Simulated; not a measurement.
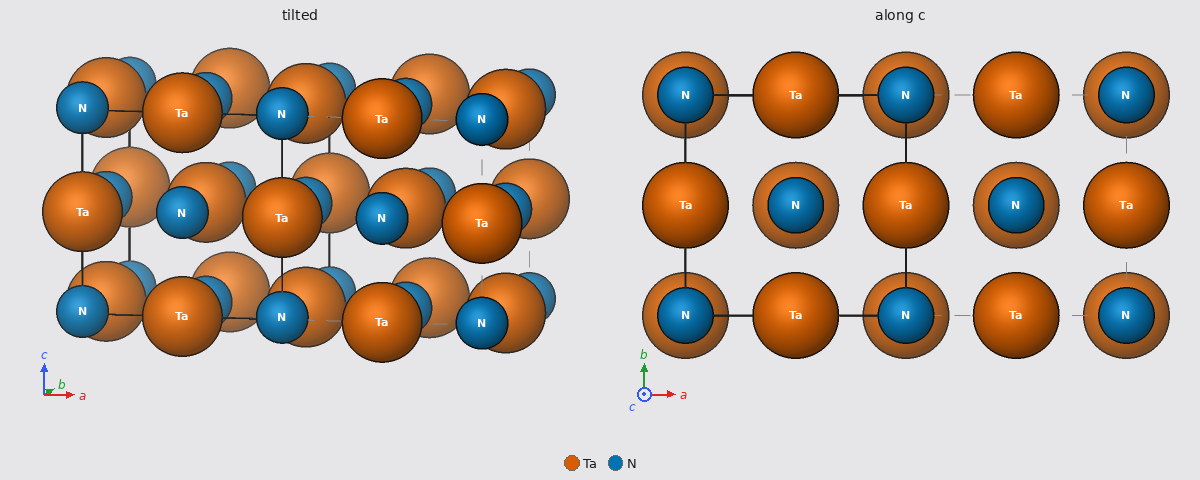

This spheres-only model is shown slightly off an axis and along the c axis. Shown are 2×1×1 repeats of the drawn cell (a repeat of the simulation cell), one of them outlined in solid lines. Cell: a = 4.358 Å, b = 4.358 Å, c = 4.358 Å, α = 90.00°, β = 90.00°, γ = 90.00°.

Describe the arrangement of the atoms.

The structure is one of TaN. Strictly the space group is I4mm (No. 107, within 0.01 Å). It is a distorted form of a face-centred cubic structure, space group Fm-3m (No. 225) within 0.25 Å: rock salt (NaCl type). Counting shared atoms by their share gives 4 Ta, 4 N, or 8 atoms.

Starting structure: a structure as deposited in the Crystallography Open Database. The cell was then strained or its atoms displaced on purpose. It went into a calculation with the program.

At this level of theory the cell isn't at rest (compressed, at 15 GPa), so its distances can differ from those at equilibrium, the more so the softer the solid.

Time and hardware: the PBE single point behind this (2 atoms in its input) took 23 s on one thread (processor not recorded). Launch command: `dft run input.yaml --threads 1 --pin off --max-ram 1331MiB --backend cpu --events-out ev --progress --plain --runs-dir out`. The program was a development build.
